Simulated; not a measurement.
## Run report: CdS, band-structure calculation

The run: band-structure calculation of CdS (P6₃mc, 4 atoms in the cell). Method and program: DFT, LDA, all-electron LAPW, scalar-relativistic, no spin polarisation.

The structure derives from an entry of the Crystallography Open Database. Its volume is 1.06 times that of the source entry. It belongs to a series of runs on one base structure; here: volume scaled by 1.06. Figures and captions count atoms from 1; the log counts them from 0 in places.

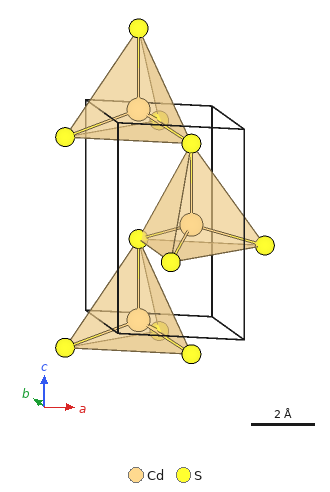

Fig. 1: The structure (polyhedral view of the cell of the calculation, seen slightly off an axis; polyhedra are completed across the faces of the cell). An atom can appear more than once, as a periodic image.

**Summary**

```json
{"quantity": "outcome", "value": "converged"}
{"quantity": "space group (tolerance 0.01 Å)", "value": "P6₃mc (186)"}
{"quantity": "electrons in bands", "value": "68"}
{"quantity": "free energy", "value": "−325860.7325 eV"}
{"quantity": "Fermi energy", "value": "6.932 eV"}
{"quantity": "gap on the k-point mesh", "value": "0.81 eV"}
{"quantity": "pressure", "value": "−5.48 GPa"}
{"quantity": "largest force (length of the vector)", "value": "0.184 eV/Å"}
{"quantity": "hardware", "value": "1 thread of Arm Neoverse V1, 112 GiB of memory available, shared host"}
{"quantity": "wall time", "value": "77 s"}
{"quantity": "peak memory", "value": "0.4 GiB"}
```

**Remarks**

The cell is under a tension of 5.5 GPa at this level, so it is not at its volume of zero pressure.

**Input**
```yaml
crystal:
  lattice:
    - [4.2158942859, 0.0, 0.0]
    - [-2.107947143, 3.6510715513, 0.0]
    - [0.0, 0.0, 6.8813669385]
  atoms:
    - { symbol: Cd, position: [0.3333333333, 0.6666666667, 0.0] }
    - { symbol: Cd, position: [0.6666666667, 0.3333333333, 0.5] }
    - { symbol: S, position: [0.3333333333, 0.6666666667, 0.385] }
    - { symbol: S, position: [0.6666666667, 0.3333333333, 0.885] }
kpoints:
  mp_grid: { grid: [8, 8, 4] }
  band_path:
    path:
      - [0.0, 0.0, 0.0]
      - [0.5, 0.0, 0.0]
      - [0.3333333333, 0.3333333333, 0.0]
      - [0.0, 0.0, 0.0]
      - [0.0, 0.0, 0.5]
      - [0.5, 0.0, 0.5]
      - [0.3333333333, 0.3333333333, 0.5]
      - [0.0, 0.0, 0.5]
      - [0.5, 0.0, 0.5]
    npoints: 5
scf:
  occupations: { method: fermi_dirac, width: 0.02 }
hamiltonian:
  xc: lda
  pseudopotentials: { kind: all_electron, lapw: { basis_error: 0.001 } }
output:
  forces: true
  stress: true
  eigenvalues: true
```

Launch command:
```bash
dft run input.yaml --threads 1 --pin off --max-ram 4096MiB --backend cpu --events-out ev --progress --plain --runs-dir out
```

**What the program printed**
```
LAPW: plane waves up to 7.934 Å⁻¹, error target 1.0e-3 eV per atom; small_component_spin mean_spin; S in spheres of 1.113 Å, 14 of its electrons in bands, Dirac shells []; Cd in spheres of 1.446 Å, 20 of its electrons in bands, Dirac shells [] (how accurate: hamiltonian.pseudopotentials.lapw.basis_error, Limitations)
Engine: dft, aarch64-unknown-linux-gnu
Pseudopotentials: kind: all_electron
Pseudopotential: Cd, LAPW, valence charge 20, lapw/all_electron/scalar/gaussian/Cd, Koelling and Harmon's equation, gaussian nucleus
Pseudopotential: S, LAPW, valence charge 14, lapw/all_electron/scalar/gaussian/S, Koelling and Harmon's equation, gaussian nucleus
Functional definition: SPW92
  exchange = slater_x
  correlation = pw_c
Crystal: 4 atoms, lattice volume = 105.922 Å³
Basis set: ecut = 239.83328982709293 eV, 893 PW (Γ), exchange–correlation at level 2
Bands: 41, of which v1, the nominal top of the filled ones, is band 34 counted from 1 (33 counted from 0)
Symmetry: 12 space group operations
Space group: P63mc (ITA 186), of the structure as read, at distance tolerance 4.7e-5 Å
k-points: 30 of 256 (time reversal used)
Non-local potential: Cd, projectors of the file, none
Non-local potential: S, projectors of the file, none
Initial density: superposition of atomic densities (chi_scale 0.1, normalization cell, long waves kept (reshape's long-wave potential 0.00 eV rms))
Initial wavefunctions: plane waves of lowest kinetic energy (no species holds an atomic orbital)
Functional: x = slater, c = lda
iter 1 solved again at ethr=3.86e-3 eV; its pass at ethr=1.00e-1 eV (dr2=2.62e0 eV) is discarded
SCF iter   1: F=—  HF=-325861.780495 eV  |F-HF|=—  |Δ(HF+E_count)|=         —  Δρ=3.46e-2  dr2=2.63e0  ethr=3.86e-3  ⟨swp⟩=2.0  Hψ=8356  notcnv=0
preconditioner: auto → Resta (q_TF=auto, 2.534 Å⁻¹)  ε∞=4.7  [insulator: Δε(μ)=1.448 eV  Ē_g=11.196 eV  σ=0.020 eV  W_gap=1.00  n_scr=34 (ndim 8)  ℏωp=21.6 eV  f_vac=0.166  D(μ)=0.00/eV (n_scr^D=0)  ε∞_Penn≈4.7]
SCF iter   2: F=—  HF=-325860.851838 eV  |F-HF|=—  |Δ(HF+E_count)|=   9.29e-1  Δρ=1.37e-2  dr2=3.58e-1  ethr=3.86e-3  ⟨swp⟩=3.0  Hψ=3735  notcnv=0
SCF iter   3: F=—  HF=-325860.762242 eV  |F-HF|=—  |Δ(HF+E_count)|=   8.96e-2  Δρ=7.54e-3  dr2=1.10e-1  ethr=5.27e-4  ⟨swp⟩=2.0  Hψ=3630  notcnv=0
iter 4 solved again at ethr=8.80e-6 eV; its pass at ethr=1.61e-4 eV (dr2=5.99e-3 eV) is discarded
SCF iter   4: F=—  HF=-325860.736558 eV  |F-HF|=—  |Δ(HF+E_count)|=         —  Δρ=2.09e-3  dr2=5.97e-3  ethr=8.80e-6  ⟨swp⟩=2.0  Hψ=6266  notcnv=0
the basis was enlarged: its passes take 82.1 KiB over the memory plan, 1 of 1 planned eigensolver slots
SCF iter   5: F=—  HF=-325860.732214 eV  |F-HF|=—  |Δ(HF+E_count)|=   4.34e-3  Δρ=6.64e-4  dr2=4.37e-4  ethr=8.78e-6  ⟨swp⟩=2.0  Hψ=3608  notcnv=0
SCF iter   6: F=—  HF=-325860.732429 eV  |F-HF|=—  |Δ(HF+E_count)|=   2.14e-4  Δρ=2.03e-4  dr2=5.90e-5  ethr=6.43e-7  ⟨swp⟩=2.0  Hψ=3421  notcnv=0
SCF iter   7: F=—  HF=-325860.732477 eV  |F-HF|=—  |Δ(HF+E_count)|=   4.78e-5  Δρ=3.97e-5  dr2=2.88e-6  ethr=8.67e-8  ⟨swp⟩=3.0  Hψ=3492  notcnv=0
SCF iter   8: F=—  HF=-325860.732480 eV  |F-HF|=—  |Δ(HF+E_count)|=   3.07e-6  Δρ=1.09e-5  dr2=2.45e-7  ethr=4.23e-9  ⟨swp⟩=3.0  Hψ=3550  notcnv=0
SCF iter   9: F=-325860.732480 eV  HF=-325860.732480 eV  |F-HF|=2.15e-9  |Δ(HF+E_count)|=   1.08e-7  Δρ=2.12e-6  dr2=1.02e-8  ethr=3.60e-10  ⟨swp⟩=3.0  Hψ=3494  notcnv=0
SCF 1 converged in 9 iterations: F = -325860.732480 eV  dr2 = 1.02e-8
```

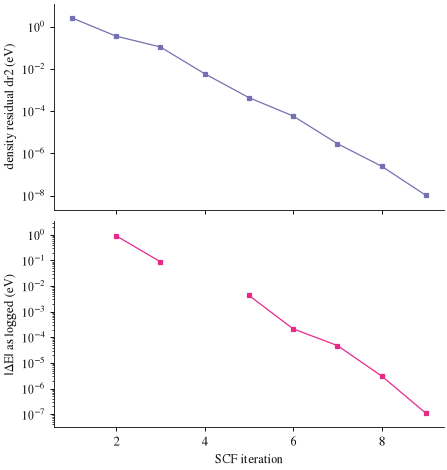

Fig. 2: Convergence of the self-consistent field: density residual dr2 and size of the energy change against the SCF iteration. The residual falls at every step.

```
NSCF: frozen V_eff on 41 k-points
SCF converged after 9 iterations
Free energy (F): -325860.732480 eV
Harris-Foulkes:  -325860.732480 eV  (|F-HF|=2.15e-9)
Internal energy: -325860.732480 eV  (E = F + TS)
E sigma→0 (E₀):  -325860.732480 eV
Fermi energy:    6.931624 eV
--- Per-component energies (eV) ---
  E_band       = -3522.887505
  E_kinetic    = 340308.092752
  E_xc         = -9469.708033
  E_electrostatic = -656699.117198  (all electrons and nuclei)
  E_smearing   = -0.000000  (= −TS)
  E_closure    = 0.000000  (closes the sum)
  E_atoms      = -325846.100533  (free atoms, spherical and without spin; not in F)
  Σ components = -325860.732480   (vs F -325860.732480, Δ=0.00e0)
  Basis errors (estimates in eV, not in F): energy 4.4e-4 per atom: plane waves 4.1e-4 (2.4e-4 summed), levels above the bands 2.7e-137, relativity 2.1e-9, radial functions 3.2e-5, core shells 1.6e-7; eigenvalues (radial functions only) 1.5e-6; not estimated: angular momenta, meshes, grids; target (lapw.basis_error) 1.0e-3; muffin-tin radii S 1.113 Å, Cd 1.446 Å
--- Forces (eV/Å), atoms counted from 1 ---
  atom   1  Cd     0.00000000    -0.00000000     0.18352933
  atom   2  Cd    -0.00000000     0.00000000     0.18352933
  atom   3  S      0.00000000    -0.00000000    -0.18354127
  atom   4  S      0.00000000     0.00000000    -0.18354127
  max |Σ_I F_I| component: 2.39e-5 eV/Å
--- Stress (GPa, compression-positive) ---
       -5.107182      -0.000000      -0.000000
       -0.000000      -5.107182       0.000000
       -0.000000      -0.000000      -6.211617
  P = ⅓ Tr σ = -5.4753 GPa (-54.753 kbar)
--- Band table (eV; the first three rows and the last of 30) ---
  k-point 0: bands = ["-196.9173", "-196.9173", "-142.6215", "-142.6215", "-142.6215", "-142.6215", "-142.6125", "-142.6125", "-94.4467", "-94.4467", "-55.6086", "-55.6082", "-55.6052", "-55.6052", "-55.6052", "-55.6052", "-5.4718", "-5.0943", "-1.0145", "-1.0145", "-0.9553", "-0.9553", "-0.9521", "-0.6368", "-0.6368", "-0.5587", "-0.5587", "-0.2537", "2.5323", "5.8756", "5.8756", "6.4992", "6.5160", "6.5160", "7.3289", "8.9092", "12.8058", "12.8058", "13.0595", "13.7080", "13.8153"]
  k-point 1: bands = ["-196.9173", "-196.9173", "-142.6215", "-142.6215", "-142.6215", "-142.6215", "-142.6125", "-142.6125", "-94.4467", "-94.4467", "-55.6085", "-55.6083", "-55.6052", "-55.6052", "-55.6052", "-55.6052", "-5.4154", "-5.1477", "-1.0083", "-1.0083", "-0.9664", "-0.9664", "-0.9097", "-0.6232", "-0.6232", "-0.5680", "-0.5680", "-0.4561", "3.0456", "5.4881", "5.9647", "5.9647", "6.4172", "6.4172", "8.2488", "8.9845", "12.5443", "12.8730", "12.8730", "13.1460", "13.5594"]
  k-point 2: bands = ["-196.9173", "-196.9173", "-142.6215", "-142.6215", "-142.6215", "-142.6215", "-142.6125", "-142.6125", "-94.4467", "-94.4467", "-55.6084", "-55.6084", "-55.6052", "-55.6052", "-55.6052", "-55.6052", "-5.2801", "-5.2801", "-0.9898", "-0.9898", "-0.9898", "-0.9898", "-0.7506", "-0.7506", "-0.5934", "-0.5934", "-0.5934", "-0.5934", "4.1813", "4.1813", "6.1861", "6.1861", "6.1861", "6.1861", "8.9701", "8.9701", "12.3474", "12.3474", "13.1329", "13.1329", "13.1329"]
  k-point 29: bands = ["-196.9173", "-196.9173", "-142.6215", "-142.6215", "-142.6215", "-142.6215", "-142.6125", "-142.6125", "-94.4467", "-94.4467", "-55.6084", "-55.6084", "-55.6055", "-55.6055", "-55.6054", "-55.6054", "-4.9899", "-4.9899", "-0.8278", "-0.8278", "-0.8182", "-0.8182", "-0.6472", "-0.6472", "-0.6074", "-0.6074", "-0.1480", "-0.1480", "2.6572", "2.6572", "4.3491", "4.3491", "5.5380", "5.5380", "10.5091", "10.5091", "12.2631", "12.2631", "12.8350", "12.8350", "15.0994"]
```

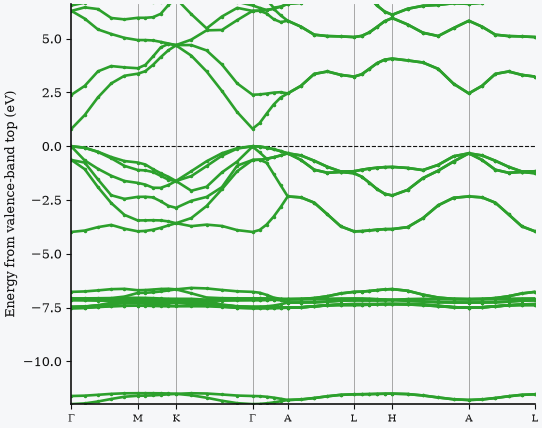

Fig. 3: Band structure along Γ–M–K–Γ–A–L–H–A–L, with energies from the valence-band top. There is a gap of 0.81 eV on this path, direct, at Γ.

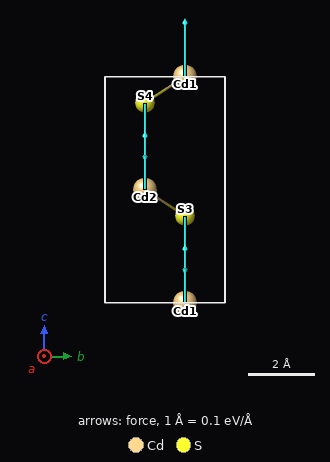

Fig. 4: Forces on the atoms as teal arrows (ball-and-stick view of the cell of the calculation, along the a axis; atoms are numbered from 1 in the order of the input). The largest act on S3, S4 (0.18 eV/Å); Cd1, Cd2 (0.18 eV/Å). The geometry is not a stationary point of this energy.
